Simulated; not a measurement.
Input file:

```
crystal:
  lattice:
    - [-3.6763061801, 3.6763061801, 2.775235428]
    - [3.6763061801, -3.6763061801, 2.775235428]
    - [3.6763061801, 3.6763061801, -2.775235428]
  atoms:
    - { symbol: Na, position: [0.1746768248, 0.6746768248, 0.8493536496] }
    - { symbol: Na, position: [0.6746768248, 0.8253231752, 0.5] }
    - { symbol: Na, position: [0.8253231752, 0.3253231752, 0.1506463504] }
    - { symbol: Na, position: [0.3280432968, 0.1746768248, 0.5027201216] }
    - { symbol: Au, position: [0.75, 0.75, 0.0] }
    - { symbol: Au, position: [0.25, 0.25, 0.0] }
basis:
  ecutwfc: 500
  ecutrho_ratio: 4
kpoints:
  mp_grid: { grid: [6, 6, 6] }
hamiltonian:
  xc: r2scan
scf:
  occupations: { method: gaussian, width: 0.05 }
output:
  forces: true
  stress: true
  eigenvalues: true
  write_density: true
  write_potential: true
  elf: true
  volumetric_format: npy
```

Command:

```sh
dft run input.yaml --threads 4 --pin off --max-ram 7168MiB --backend cpu --events-out ev --progress --plain --runs-dir out
```

Below, planes, directions and counts refer to the conventional cell (a = 10.40 Å, b = 5.55 Å, c = 7.35 Å, α = 90.00°, β = 135.00°, γ = 90.00°).

Space group Cm; started from the Na2Au prototype; changed on purpose from its base cell (atom 4 (Na) moved 0.02 A along y).

These are results of DFT r2SCAN, scalar-relativistic, plane waves, PAW, not measurements.

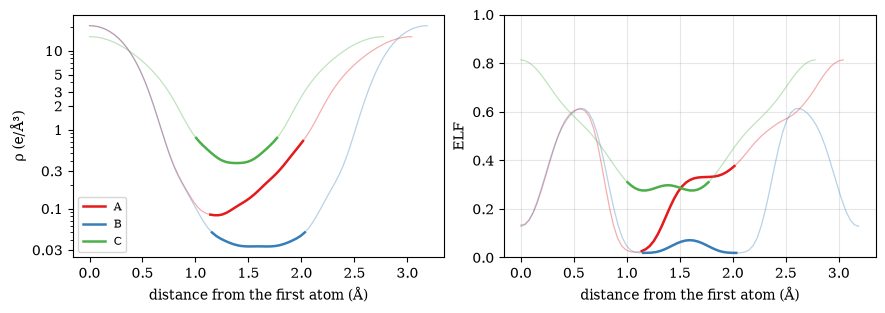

Na$_{2}$Au. Valence pseudo-density and ELF along straight lines between neighbouring atoms. Thin, pale parts lie inside the atomic spheres.

Core electrons are frozen (PAW), and the valence fields are smoothed inside the atomic spheres.

Which curve belongs to which contact (Au–Au, Na–Au and Na–Na)? The first atom named is at distance zero.

Curve A: Na–Au (3.04 Å): the density is about 0.14 e/Å³ at the midpoint, with its minimum of 0.08 e/Å³ about 1.2 Å from Na; the ELF is about 0.30 at the midpoint (no shared electron pair shows on this line). Curve B: Na–Na (3.19 Å): the density is about 0.03 e/Å³ at the midpoint; the ELF is about 0.05 at the midpoint: no localised pair shows between them. Curve C: Au–Au (2.78 Å): ρ at the midpoint is about 0.38 e/Å³; the ELF is about 0.30 at the midpoint (no shared electron pair shows on this line).

Timing: the r2SCAN single point behind this (6 atoms in its input) needed 25 s (wall time) on 4 threads of Arm Neoverse V2, with a peak memory of 0.98 GiB. The host was shared, so the time is rough. The program was a development build.
